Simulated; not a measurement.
Run report: GdTiSi, density-of-states calculation (part 2 of 2)

GdTiSi (6 atoms in the cell); DFT HSE06, scalar-relativistic, plane waves, PAW, spin-polarised; cutoff 420 eV, 6×6×4 k-mesh, Gaussian smearing of 0.05 eV, collinear spins. The structure derives from an entry of the Crystallography Open Database.

Geometry of the input (Å; fractional positions):
```
4.0649  0.0000  0.0000
0.0000  4.0649  0.0000
0.0000  0.0000  7.6447
Gd 0.5000  0.0000  0.6508
Gd 0.0000  0.5000  0.3492
Ti 0.0000  0.0000  0.0000
Ti 0.5000  0.5000  0.0000
Si 0.5000  0.0000  0.2288
Si 0.0000  0.5000  0.7712
```

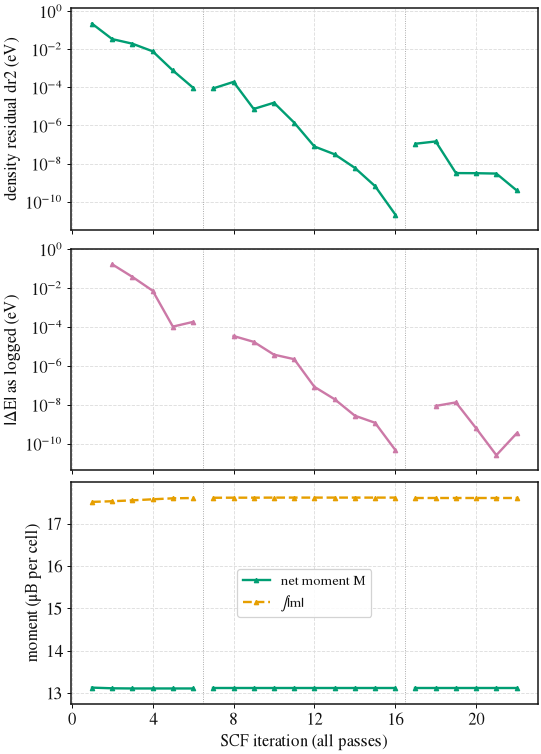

Fig. 1: Convergence of the self-consistent field: density residual dr2, size of the energy change and magnetic moment against the SCF iteration. Each stretch between dotted lines is one SCF of the hybrid functional between two exact rebuilds of the exchange operator by the outer loop. Early passes are stopped at a loose threshold. The passes take 6, 10 and 6 iterations. The net moment stays at 13.1 μB per cell.

```
hybrid outer 3: dexx = +1.232e-8 eV, tail = 1.08e-9 eV, Δε = 2.52e-4 eV (about 2.05e-5 eV left of the loop's levels), ΔF = 4.73e-4 eV/Å (tail 2.68e-4)
this state was not tested for a lower state beside it, because the functional holds exact exchange (a hybrid, or Hartree-Fock), whose exchange loop this test does not read (fock_operator); the stability check (scf.self_checks: high) cannot read this state: a pseudopotential is PAW: the check reads norm-conserving sets alone
hybrid SCF converged: 3 outer / 22 inner (+0 warm-up), last move |dexx| = 1.23e-8 eV, tail = 1.08e-9 eV
Magnetization: 13.1111 μB (40.5555 up, 27.4445 down)
Absolute magnetization: 17.6189 μB (∫|ρ↑−ρ↓|, with the PAW one-centre terms)
Spin contamination: 2.0406 ħ² per cell (⟨S²⟩ above its minimum at these occupations)
Per-site moments (μB) at R_I (Å): [(7.240025740868737, 1.2450043986187822), (7.240025740868739, 1.2450043986187822), (-0.8179462256418861, 1.1060767709321309), (-0.8179462256418852, 1.1060767709321309), (-0.031179767095089978, 1.106076770932131), (-0.031179767095088663, 1.1060767709321309)]
Free energy (F): -24944.795192 eV
Frozen-core exchange: fock
Harris-Foulkes:  -24944.795192 eV  (|F-HF|=3.57e-10)
Internal energy: -24944.793929 eV  (E = F + TS)
E sigma→0 (E₀):  -24944.794561 eV
Entropy (-TS):   -0.001263 eV (-0.211 meV/atom)
Fermi energy:    12.091385 eV
--- Per-component energies (eV) ---
  E_band       = -490.776403
  E_kinetic    = 1431.278861
  E_local      = -6186.769778  (includes V_loc(G=0)·N_el)
  E_nonlocal   = 631.836378
  E_hartree    = 2578.525006
  E_xc         = -622.454686
  E_vxc        = -676.019487  (∫ρ·V_xc dr)
  E_exx        = -206.413159  (= α·E_x^exact, valence–valence)
  E_paw        = -15964.314821  (= ΣΔE_a)
  E_vpaw       = -435.325914  (= ΣTr[D̂ρ^β])
  E_aug_tail   = 0.000249  (compensation charges beyond the density's cutoff)
  E_ewald      = -6606.891600
  E_core_change = 0.409619  (= ΣΔE_core)
  E_smearing   = -0.001263  (= −TS)
  E_closure    = 0.000001  (closes the sum)
  Σ components = -24944.795192   (vs F -24944.795192, Δ=-7.28e-12)
--- Forces (eV/Å), atoms counted from 1 ---
  atom   1  Gd     0.00000000     0.00000000    -0.12628872
  atom   2  Gd     0.00000000     0.00000000     0.12628872
  atom   3  Ti     0.00000000     0.00000000     0.00000000
  atom   4  Ti     0.00000000     0.00000000    -0.00000000
  atom   5  Si     0.00000000     0.00000000     0.17482235
  atom   6  Si     0.00000000     0.00000000    -0.17482235
  max |Σ_I F_I| component: 0.00e0 eV/Å
--- Stress (GPa, compression-positive) ---
       -1.643326       0.000000       0.000000
        0.000000      -1.643326       0.000000
        0.000000       0.000000       3.309308
  P = ⅓ Tr σ = 0.0076 GPa (0.076 kbar)
--- Band table (eV; the first three rows and the last of 60) ---
  k-point 0 ↑: bands = ["-48.8502", "-48.7557", "-35.9309", "-35.8927", "-23.5461", "-23.5461", "-23.5064", "-23.3876", "-23.2042", "-23.2042", "-12.1844", "-12.1358", "-12.1358", "-11.9827", "-11.9827", "-11.9621", "2.1593", "3.5224", "4.5463", "4.5571", "4.5571", "4.5682", "4.5689", "4.5689", "4.5997", "4.6018", "4.6147", "4.6182", "4.6182", "4.6204", "4.6204", "4.6278", "7.3476", "9.2459", "10.1900", "10.1900", "10.4924", "10.9265", "11.7929", "11.7929", "12.6541", "12.8248", "12.8805", "13.9683", "13.9683", "14.9262", "15.0535", "15.4311", "15.8186", "15.8186", "15.8448", "16.2671", "16.2671", "16.4476", "16.9667", "18.1524", "18.3067", "18.3067", "19.0282"]
  k-point 1 ↑: bands = ["-48.8502", "-48.7557", "-35.9310", "-35.8926", "-23.5460", "-23.5460", "-23.5064", "-23.3876", "-23.2043", "-23.2043", "-12.1819", "-12.1363", "-12.1363", "-11.9821", "-11.9821", "-11.9655", "2.3212", "3.3058", "4.5475", "4.5568", "4.5568", "4.5685", "4.5685", "4.5686", "4.5980", "4.6057", "4.6172", "4.6188", "4.6188", "4.6204", "4.6204", "4.6275", "7.4681", "8.8316", "10.2478", "10.2478", "10.6265", "11.1314", "11.6657", "11.6657", "12.4090", "12.9110", "13.1194", "14.0836", "14.0836", "14.7485", "15.1932", "15.4652", "15.4652", "15.9870", "16.0242", "16.4482", "16.5759", "16.5759", "17.1087", "18.1524", "18.2548", "18.7284", "18.7284"]
  k-point 2 ↑: bands = ["-48.8502", "-48.7557", "-35.9311", "-35.8924", "-23.5460", "-23.5460", "-23.5064", "-23.3876", "-23.2043", "-23.2043", "-12.1792", "-12.1369", "-12.1369", "-11.9815", "-11.9815", "-11.9690", "2.6282", "2.9455", "4.5488", "4.5565", "4.5565", "4.5681", "4.5681", "4.5689", "4.5962", "4.6073", "4.6195", "4.6197", "4.6197", "4.6201", "4.6201", "4.6271", "7.7598", "8.2745", "10.3149", "10.3149", "10.8136", "11.4414", "11.5332", "11.5332", "12.0071", "12.9438", "13.3328", "14.2573", "14.2573", "14.6049", "15.1131", "15.1131", "15.7657", "16.1679", "16.4425", "16.5670", "16.9298", "16.9298", "17.1277", "17.5066", "18.1525", "19.0356", "19.0789"]
  k-point 29 ↓: bands = ["-49.7114", "-49.7114", "-32.4154", "-32.4154", "-24.7146", "-24.7146", "-24.3651", "-24.3651", "-24.1921", "-24.1921", "-9.6743", "-9.6743", "-9.4175", "-9.4175", "-9.3830", "-9.3830", "4.0282", "4.0282", "7.9114", "7.9114", "9.6763", "9.6763", "10.1567", "10.1567", "11.0102", "11.0102", "11.0476", "11.0476", "13.5150", "13.5150", "14.3728", "14.3728", "14.8369", "14.8369", "15.5703", "15.5703", "16.3330", "16.3330", "16.4798", "16.4798", "16.5121", "16.5121", "16.6140", "16.6140", "16.6191", "16.6191", "16.6357", "16.6357", "16.6959", "16.6959", "17.8299", "17.8299", "18.7717", "18.7717", "18.8544", "18.8544", "19.3587", "19.3587", "19.3976"]
--- Löwdin populations: 6 sites ---
  site symbol       q [e]    m [muB]
     0     Gd     17.7247     7.6787
     1     Gd     17.7247     7.6787
     2     Ti     11.3671    -1.0895
     3     Ti     11.3671    -1.0895
     4     Si      4.6864    -0.0304
     5     Si      4.6864    -0.0304
  spilling = 0.006525 (of n_electrons = 68.000000)
--- Occupation matrices: 2 shells (Löwdin-built; ε = 2.00e-2, provisional) ---
  Gd0 f_4F: site group C4v (4mm)
  Gd0 f_4F up     Tr n = 6.9952  λ = 0.999 0.999 0.999 0.999 0.999 0.999 0.999  [7× z3 0.14 E(0.57)]
  Gd0 f_4F dn     Tr n = 0.0238  λ = 0.001 0.002 0.002 0.004 0.004 0.004 0.005  [7× z3 0.14 E(0.57)]
  Gd1 f_4F: site group C4v (4mm)
  Gd1 f_4F up     Tr n = 6.9952  λ = 0.999 0.999 0.999 0.999 0.999 0.999 0.999  [7× z3 0.14 E(0.57)]
  Gd1 f_4F dn     Tr n = 0.0238  λ = 0.001 0.002 0.002 0.004 0.004 0.004 0.005  [7× z3 0.14 E(0.57)]
  Tr n, λ and their labels are of the run-group-symmetrised matrices; stabiliser: 16 of 32 elements of G0×{1,Θ} (closed), max defect 2.8e-15 at τ = 4.2e-3
```

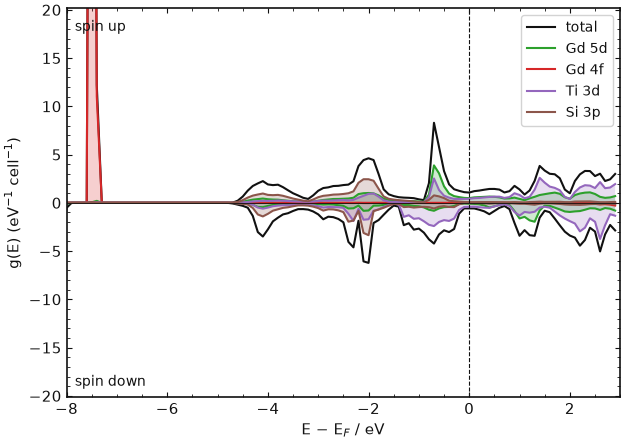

Fig. 2: Density of states (projected on Löwdin-orthogonalised atomic shells), with energies from the Fermi level. There are states at the Fermi level: a metal at this level of theory.

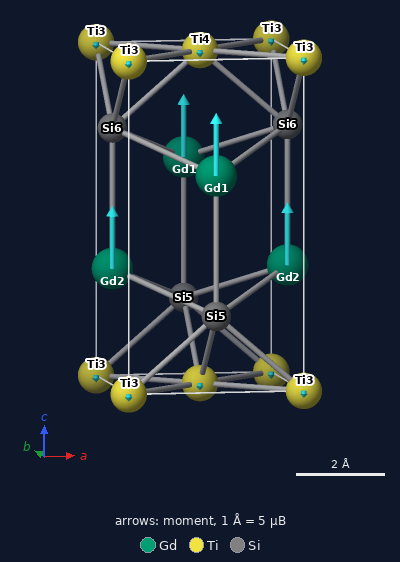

Fig. 3: Magnetic moments of the sites as teal arrows (ball-and-stick view of the cell of the calculation, seen slightly off an axis; atoms are numbered from 1 in the order of the input); small moments hardly show. The run is collinear, so the axis drawn is arbitrary. Site moments: Gd1, Gd2 (7.24 μB); Ti3, Ti4 (−0.82 μB). They are counted near the atoms and needn't add up to the moment of the cell.

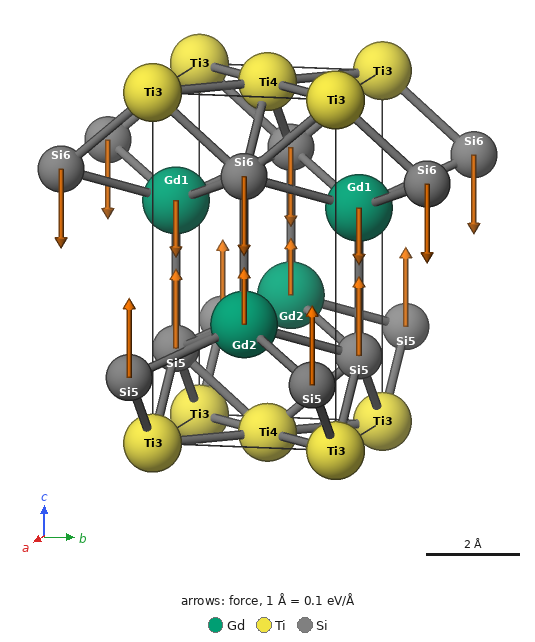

Fig. 4: Forces on the atoms as orange arrows (ball-and-stick view of the cell of the calculation, seen slightly off an axis; bonded neighbours outside the cell are drawn too; atoms are numbered from 1 in the order of the input). The largest act on Si5, Si6 (0.17 eV/Å); Gd1, Gd2 (0.13 eV/Å). The geometry is not a stationary point of this energy.

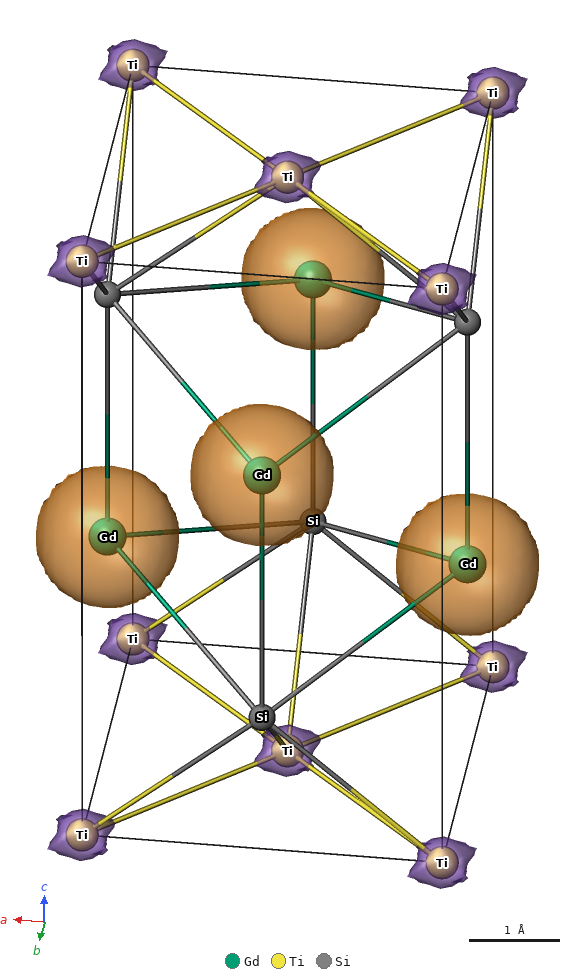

Fig. 5: Isosurfaces of the magnetisation density (up minus down) at +0.5 (orange) and −0.5 e/Å³ (purple), seen at an oblique angle. Sticks mark near contacts. The outline is the cell set on symmetry axes of the magnetic structure. The cell of the calculation (6 atoms) carries 13.1 μB net. The fields are those of the smooth PAW valence density.

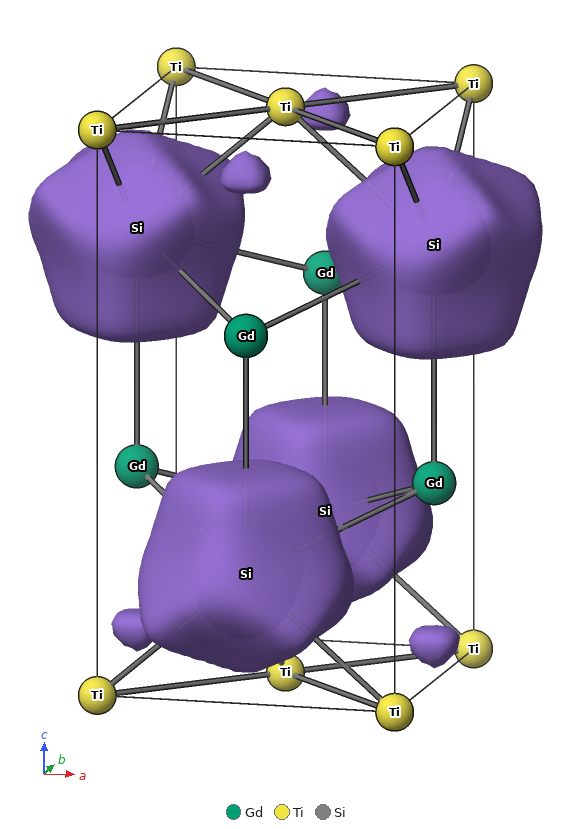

Fig. 6: Isosurface of the ELF at 0.65 (purple), seen slightly off an axis. Core shells and regions of very low density are left out. Sticks mark near contacts. The outline is the cell set on symmetry axes of the magnetic structure. Profiles from the grid: Ti–Si (2.68 Å): the ELF is about 0.45 at the midpoint. Ti–Ti (2.87 Å): the ELF is about 0.25 at the midpoint; no shared electron pair.

Run time: the HSE06 single point behind this (6 atoms in its input) needed 3.6 min on 4 threads of AMD EPYC 7B13 (Zen 3), with a peak memory of 5.6 GiB. Launch command: `dft run input.yaml --threads 4 --pin off --max-ram 8192MiB --backend cpu --events-out ev --progress --plain --runs-dir out`. The host was shared, so the time is rough. The program was a development build.
